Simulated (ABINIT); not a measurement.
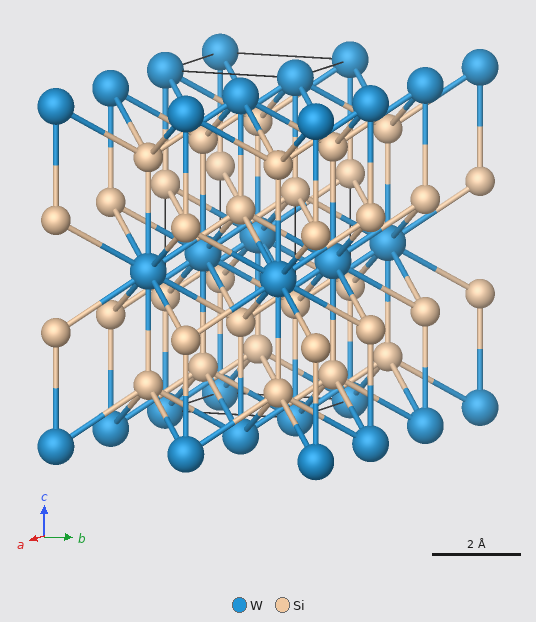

**Figure 1.** The input geometry (ball-and-stick view of the cell 2 times as large as that of the calculation, set on its symmetry axes, repeated 3 × 2 × 1, seen slightly off an axis). An atom can appear more than once, as a periodic image.

## WSi$_{2}$: positron calculation (part 1 of 2)

WSi$_{2}$ (I4/mmm, 3 atoms in the cell), computed with Kohn-Sham DFT of a periodic cell, PBE, JTH PAW PBE v2.0, no spin polarisation (ABINIT 10.8.3).

The structure derives from an entry of the Crystallography Open Database.

**The program's output**
```
.Version 10.8.3 of ABINIT
 DATASET    1 : space group I4/m m m (#139); Bravais tI (body-center tetrag.)
================================================================================
 Values of the parameters that define the memory need for DATASET  1.
     intxc =       0    ionmov =       0      iscf =      17    lmnmax =      18
     lnmax =       6     mgfft =      32  mpssoang =       3    mqgrid =    3001
     natom =       3  nloc_mem =       2    nspden =       1   nspinor =       1
    nsppol =       1      nsym =      16    n1xccc =       1    ntypat =       2
    occopt =       3   xclevel =       2
       mpw =         850          nfft =       32768          nkpt =          59
 PAW method is used; the additional fine FFT grid is defined by:
   mgfftf=        45    nfftf =     91125
================================================================================
================================================================================

 DATASET    2 : space group I4/m m m (#139); Bravais tI (body-center tetrag.)
================================================================================
 Values of the parameters that define the memory need for DATASET  2.
     intxc =       0    ionmov =       0      iscf =      17    lmnmax =      18
     lnmax =       6     mgfft =      32  mpssoang =       3    mqgrid =    3001
     natom =       3  nloc_mem =       2    nspden =       1   nspinor =       1
    nsppol =       1      nsym =      16    n1xccc =       1    ntypat =       2
    occopt =       2   xclevel =       2
       mpw =         425          nfft =       32768          nkpt =           1
 PAW method is used; the additional fine FFT grid is defined by:
   mgfftf=        45    nfftf =     91125
================================================================================
================================================================================

--------------------------------------------------------------------------------
------------- Echo of variables that govern the present computation ------------
--------------------------------------------------------------------------------
 -outvars: echo values of preprocessed input variables --------
            acell      1.0000000000E+00  1.0000000000E+00  1.0000000000E+00 Bohr
              amu      1.83850000E+02  2.80855000E+01
             ecut      1.60000000E+01 Hartree
           getden1          0
           getden2          1
                       outvar_i_n : Printing only first  50 k-points.
              ixc          11
           jdtset        1    2
                       outvar_i_n : Printing only first  50 k-points.
           kptopt1          1
           kptopt2          0
         kptrlatt        8    0    0      0    8    0      0    0    8
          kptrlen1     4.85856146E+01
          kptrlen2     3.00000000E+01
            natom           3
            nband1         15
            nband2          1
           ndtset           2
            ngfft          32      32      32
          ngfftdg          45      45      45
             nkpt1         59
             nkpt2          1
            nline1          4
            nline2         10
           nnsclo1          0
           nnsclo2          2
            nstep          80
             nsym          16
           ntypat           2
                       prtocc : prtvol=0, do not print more k-points.
           occopt1          3
           occopt2          2
        optforces1          2
        optforces2          0
        optstress1          1
        optstress2          0
        pawecutdg      3.20000000E+01 Hartree
         positron1          0
         positron2          1
           prtden1          1
           prtden2          0
        prtebands           0
           prteig           0
            prtwf           0
            rprim     -3.0366009097E+00  3.0366009097E+00  7.3981832916E+00
                       3.0366009097E+00 -3.0366009097E+00  7.3981832916E+00
                       3.0366009097E+00  3.0366009097E+00 -7.3981832916E+00
           shiftk1     0.00000000E+00  0.00000000E+00  0.00000000E+00
           shiftk2     5.00000000E-01  5.00000000E-01  5.00000000E-01
          spgroup         139
           toldfe1     0.00000000E+00 Hartree
           toldfe2     1.00000000E-07 Hartree
           tolvrs1     1.00000000E-10
           tolvrs2     0.00000000E+00
           tsmear1     1.83746611E-03 Hartree
           tsmear2     1.00000000E-02 Hartree
            typat      1  2  2
           useylm           1
                       outvars : Printing only first  50 k-points.
           xangst      0.0000000000E+00  0.0000000000E+00  0.0000000000E+00
                      -5.9880099207E-17  1.3157816673E-16  5.2092324665E+00
                       2.8863884685E-17  7.2060735279E-18  2.6206675282E+00
            xcart      0.0000000000E+00  0.0000000000E+00  0.0000000000E+00
                      -1.1315698789E-16  2.4864669927E-16  9.8440226878E+00
                       5.4544836985E-17  1.3617505411E-17  4.9523438954E+00
             xred      0.0000000000E+00  0.0000000000E+00  0.0000000000E+00
                       6.6530000000E-01  6.6530000000E-01  2.2309436670E-17
                       3.3470000000E-01  3.3470000000E-01  1.1223460775E-17
            znucl       74.00000   14.00000

================================================================================

 chkinp: Checking input parameters for consistency, jdtset=   1.

 chkinp: Checking input parameters for consistency, jdtset=   2.

================================================================================
== DATASET  1 ==================================================================

--- !DatasetInfo
iteration_state: {dtset: 1, }
dimensions: {natom: 3, nkpt: 59, mband: 15, nsppol: 1, nspinor: 1, nspden: 1, mpw: 850, }
cutoff_energies: {ecut:  16.0, pawecutdg:  32.0, }
electrons: {nelect:   2.20000000E+01, charge:   0.00000000E+00, occopt:   3.00000000E+00, tsmear:   1.83746611E-03, }
meta: {optdriver: 0, ionmov: 0, optcell: 0, iscf: 17, paral_kgb: 0, }
...

 Exchange-correlation functional for the present dataset will be:
  GGA: Perdew-Burke-Ernzerhof functional - ixc=11
  J.P.Perdew, K.Burke, M.Ernzerhof, PRL 77, 3865 (1996)

 Real(R)+Recip(G) space primitive vectors, cartesian coordinates (Bohr,Bohr^-1):
 R(1)= -3.0366009  3.0366009  7.3981833  G(1)=  0.0000000  0.1646578  0.0675842
 R(2)=  3.0366009 -3.0366009  7.3981833  G(2)=  0.1646578  0.0000000  0.0675842
 R(3)=  3.0366009  3.0366009 -7.3981833  G(3)=  0.1646578  0.1646578  0.0000000
 Unit cell volume ucvol=  2.7287297E+02 bohr^3
 Angles (23,13,12)=  1.38415317E+02  1.38415317E+02  6.02675125E+01 degrees

 Coarse grid specifications (used for wave-functions):

 getcut: wavevector=  0.0000  0.0000  0.0000  ngfft=  32  32  32
         ecut(hartree)=     16.000   => boxcut(ratio)=   2.07753

 Fine grid specifications (used for densities):

 getcut: wavevector=  0.0000  0.0000  0.0000  ngfft=  45  45  45
         ecut(hartree)=     32.000   => boxcut(ratio)=   2.02200

--- Pseudopotential description ------------------------------------------------
- pspini: atom type   1  psp file is ./W.GGA_PBE-JTH.xml
 Pseudopotential format is: paw10
 basis_size (lnmax)=  6 (lmn_size= 18), orbitals=   0   0   1   1   2   2
 Spheres core radius: rc_sph= 2.41188978
 Shapefunction is BESSEL type: shapef(r,l)=aa(1,l)*jl(q(1,l)*r)+aa(2,l)*jl(q(2,l)*r)
 Radius for shape functions =  2.10354610
 Compensation charge density is not taken into account in XC energy/potential

- pspini: atom type   2  psp file is ./Si.GGA_PBE-JTH.xml
 Pseudopotential format is: paw10
 basis_size (lnmax)=  4 (lmn_size=  8), orbitals=   0   0   1   1
 Spheres core radius: rc_sph= 1.90944987
 Shapefunction is BESSEL type: shapef(r,l)=aa(1,l)*jl(q(1,l)*r)+aa(2,l)*jl(q(2,l)*r)
 Radius for shape functions =  1.60149249
 Compensation charge density is not taken into account in XC energy/potential

   1.24381609E+03                                ecore*ucvol(ha*bohr**3)
--------------------------------------------------------------------------------

================================================================================

--- !BeginCycle
iteration_state: {dtset: 1, }
solver: {iscf: 17, nstep: 80, nline: 4, wfoptalg: 10, }
tolerances: {tolvrs: 1.00E-10, }
...

     iter   Etot(hartree)      deltaE(h)  residm     nres2
 ETOT  1  -75.093621964378    -7.509E+01 9.588E+00 5.638E+00
 ETOT  2  -77.050035722623    -1.956E+00 4.594E-02 3.983E+00
 ETOT  3  -77.042996717788     7.039E-03 1.276E-02 1.098E+00
 ETOT  4  -77.040986784812     2.010E-03 4.740E-03 1.309E-01
 ETOT  5  -77.041295523514    -3.087E-04 1.533E-03 6.446E-03
 ETOT  6  -77.041757494775    -4.620E-04 7.616E-04 7.345E-03
 ETOT  7  -77.041902524257    -1.450E-04 1.687E-03 1.735E-04
 ETOT  8  -77.041972375523    -6.985E-05 4.465E-04 1.568E-03
 ETOT  9  -77.042000743119    -2.837E-05 6.290E-04 9.269E-06
 ETOT 10  -77.042018277520    -1.753E-05 2.065E-04 1.161E-04
 ETOT 11  -77.042026062772    -7.785E-06 1.641E-04 1.489E-06
 ETOT 12  -77.042030490994    -4.428E-06 1.003E-04 1.828E-06
 ETOT 13  -77.042033117248    -2.626E-06 6.084E-05 1.680E-06
 ETOT 14  -77.042034771954    -1.655E-06 4.533E-05 6.834E-08
 ETOT 15  -77.042035844843    -1.073E-06 2.730E-05 1.033E-06
 ETOT 16  -77.042036548606    -7.038E-07 2.428E-05 2.006E-07
 ETOT 17  -77.042037018060    -4.695E-07 1.309E-05 7.712E-07
 ETOT 18  -77.042037330969    -3.129E-07 1.889E-05 1.679E-07
 ETOT 19  -77.042037547098    -2.161E-07 1.014E-05 1.893E-06
 ETOT 20  -77.042037684328    -1.372E-07 1.451E-05 4.495E-08
 ETOT 21  -77.042037783158    -9.883E-08 7.769E-06 1.133E-08
 ETOT 22  -77.042037849682    -6.652E-08 1.100E-05 9.589E-08
 ETOT 23  -77.042037894862    -4.518E-08 7.380E-06 2.517E-08
 ETOT 24  -77.042037925724    -3.086E-08 8.277E-06 6.036E-08
 ETOT 25  -77.042037946910    -2.119E-08 7.404E-06 6.814E-08
 ETOT 26  -77.042037961496    -1.459E-08 6.192E-06 1.241E-07
 ETOT 27  -77.042037971448    -9.952E-09 7.390E-06 8.014E-08
 ETOT 28  -77.042037978313    -6.866E-09 4.700E-06 8.850E-08
 ETOT 29  -77.042037983049    -4.736E-09 7.341E-06 7.165E-08
 ETOT 30  -77.042037986219    -3.170E-09 4.103E-06 1.480E-08
 ETOT 31  -77.042037988475    -2.256E-09 7.265E-06 9.523E-09
 ETOT 32  -77.042037990035    -1.560E-09 4.024E-06 7.610E-09
 ETOT 33  -77.042037991116    -1.081E-09 7.146E-06 5.188E-09
 ETOT 34  -77.042037991869    -7.533E-10 3.927E-06 4.041E-09
 ETOT 35  -77.042037992390    -5.208E-10 6.995E-06 2.051E-09
 ETOT 36  -77.042037992756    -3.658E-10 3.816E-06 5.297E-10
 ETOT 37  -77.042037993011    -2.552E-10 6.817E-06 2.264E-11

 At SCF step   37       nres2   =  2.26E-11 < tolvrs=  1.00E-10 =>converged.

 Cartesian components of stress tensor (hartree/bohr^3)
  sigma(1 1)= -9.90534700E-05  sigma(3 2)=  0.00000000E+00
  sigma(2 2)= -9.90534700E-05  sigma(3 1)=  0.00000000E+00
  sigma(3 3)= -1.03701629E-04  sigma(2 1)=  0.00000000E+00

--- !ResultsGS
iteration_state: {dtset: 1, }
comment   : Summary of ground state results
lattice_vectors:
- [ -3.0366009,   3.0366009,   7.3981833, ]
- [  3.0366009,  -3.0366009,   7.3981833, ]
- [  3.0366009,   3.0366009,  -7.3981833, ]
lattice_lengths: [   8.55424,    8.55424,    8.55424, ]
lattice_angles: [138.415, 138.415,  60.268, ] # degrees, (23, 13, 12)
lattice_volume:   2.7287297E+02
convergence: {deltae: -2.552E-10, res2:  2.264E-11, residm:  6.817E-06, diffor: null, }
etotal    :  -7.70420380E+01
entropy   :   0.00000000E+00
fermie    :   3.93429501E-01
cartesian_stress_tensor: # hartree/bohr^3
- [ -9.90534700E-05,   0.00000000E+00,   0.00000000E+00, ]
- [  0.00000000E+00,  -9.90534700E-05,   0.00000000E+00, ]
- [  0.00000000E+00,   0.00000000E+00,  -1.03701629E-04, ]
pressure_GPa:   2.9598E+00
xred      :
- [  0.0000E+00,   0.0000E+00,   0.0000E+00,  W]
- [  6.6530E-01,   6.6530E-01,   2.2309E-17, Si]
- [  3.3470E-01,   3.3470E-01,   1.1223E-17, Si]
cartesian_forces: # hartree/bohr
- [ -0.00000000E+00,  -0.00000000E+00,  -0.00000000E+00, ]
- [ -3.74380813E-20,  -3.74380813E-20,   6.24484591E-04, ]
- [  3.74380813E-20,   3.74380813E-20,  -6.24484591E-04, ]
force_length_stats: {min:   0.00000000E+00, max:   6.24484591E-04, mean:   4.16323061E-04, }
...

 Integrated electronic density in atomic spheres:
 ------------------------------------------------
 Atom  Sphere_radius  Integrated_density
    1        2.41189         11.86047290
    2        1.90945          1.55550073
    3        1.90945          1.55550073

================================================================================

 ----iterations are completed or convergence reached----

 Mean square residual over all n,k,spin=   10.915E-09; max=  68.169E-07
 reduced coordinates (array xred) for    3 atoms
       0.000000000000      0.000000000000      0.000000000000
       0.665300000000      0.665300000000      0.000000000000
       0.334700000000      0.334700000000      0.000000000000
 rms dE/dt=  3.7723E-03; max dE/dt=  4.6201E-03; dE/dt below (all hartree)
    1       0.000000000000      0.000000000000      0.000000000000
    2      -0.004620051465     -0.004620051465      0.004620051465
    3       0.004620051465      0.004620051465     -0.004620051465

 cartesian coordinates (angstrom) at end:
    1      0.00000000000000     0.00000000000000     0.00000000000000
    2     -0.00000000000000     0.00000000000000     5.20923246646342
    3      0.00000000000000     0.00000000000000     2.62066752822081
```

Launch command: `abinit run.abi > log 2>&1`.
